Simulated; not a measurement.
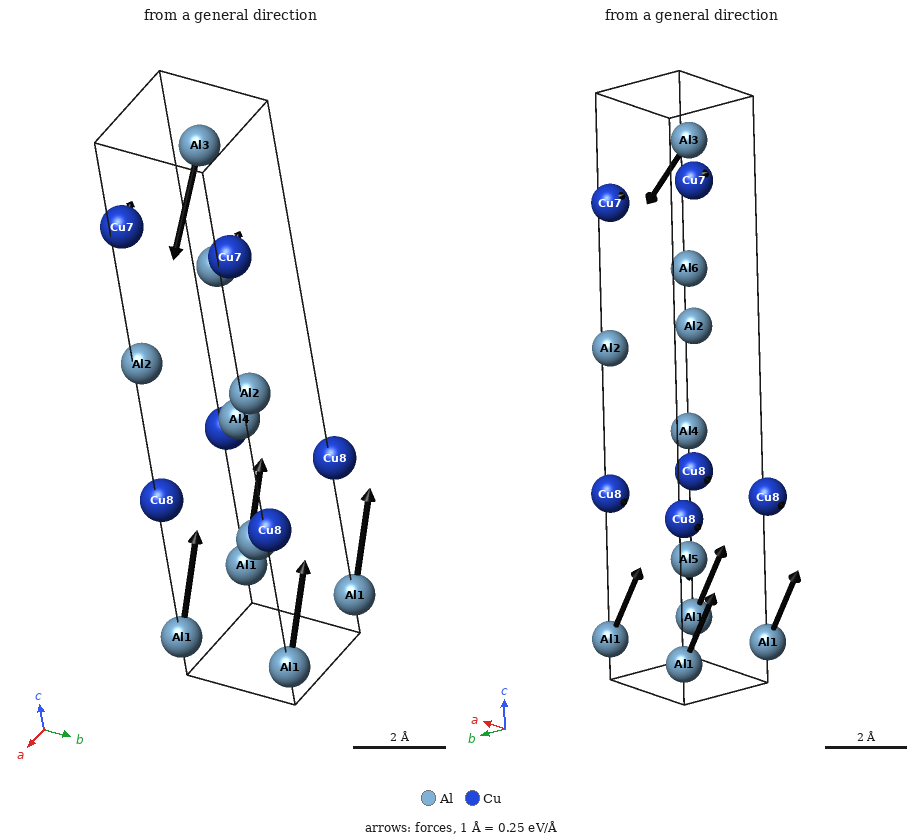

The figure gives a spheres-only picture of the atoms, viewed from two general directions. Lines trace the edges of the simulation cell. The arrows are the computed forces on the atoms.

System: Al3Cu. Setup: unnamed code, DFT PBEsol, scalar-relativistic, plane waves, PAW; plane waves to 420 eV, the zone sampled with 17×17×3 points, Gaussian smearing of 0.15 eV, no spin polarisation.

Q: Judging by the arrows, is the geometry relaxed?

A: No. The atoms still feel forces of up to about 0.54 eV/Å, far above a usual threshold of 0.01 to 0.03 eV/Å.

Origin of the cell: a structure listed in the Materials Project. The cell was then strained or its atoms displaced on purpose. A calculation with the program used it as input.

The PBEsol single point behind this (8 atoms in its input) took 49 s (wall time) on 2 threads of Arm Neoverse V2, with a peak memory of 0.88 GiB. The host was shared, so the time is rough. The program was a development build.
